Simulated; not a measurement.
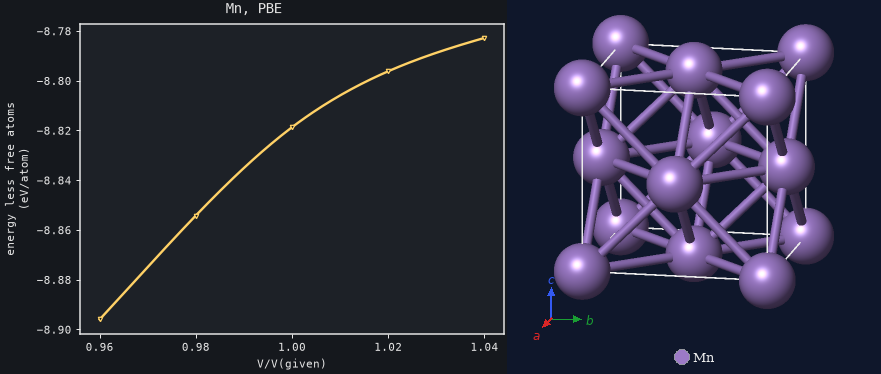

The picture above shows the energy less free atoms against V/V(given) for Mn, space group Fm-3m (No. 225). The conventional cell is drawn beside the plot.

The given structure:
```
Mn
1.0
     0.00000    1.93150    1.93150
     1.93150    0.00000    1.93150
     1.93150    1.93150    0.00000
Mn
1
Cartesian
  0.0000 0.0000 0.0000
```

Computed with an electronic-structure code: periodic Kohn-Sham DFT of a crystal at fixed atoms, scaled to the stated factor times the given cell; pressure positive in compression, energy less spherical unpolarised free atoms. Level: PBE, collinear spin. The state reached is ferromagnetic.

- method: all-electron LAPW
- relativity: scalar
- k mesh: 16×16×16
- occupations: Fermi–Dirac
- smearing width: 0.05 eV
- basis error target: 0.5 (meV/atom)
- nucleus: Gaussian

V(given) is 14.41 Å³/atom.

From this curve and the settings, what does the calculation give for the pressure and cell moment at the same points?

The pressure rises from −24.1 GPa at V/V(given) 0.96 to −6.1 GPa at 1.04. The cell moment rises from 1.960 μB at V/V(given) 0.96 to 3.397 μB at 1.04.

```tsv
V/V(given)	pressure (GPa)	cell moment (μB)
0.96	-24.1	1.960
0.98	-21.8	2.231
1.00	-16.2	2.665
1.02	-9.7	3.114
1.04	-6.1	3.397
```

Limits of the calculation: cell far from its zero-pressure volume; the volumes run don't bracket the minimum of the energy, so any equilibrium value is extrapolated; the moment on Mn can depend on the start.

Cost: 5 timed runs behind this took 11 to 43 s of wall time each (median 27 s), on one thread (processor not recorded). The program was a development build.
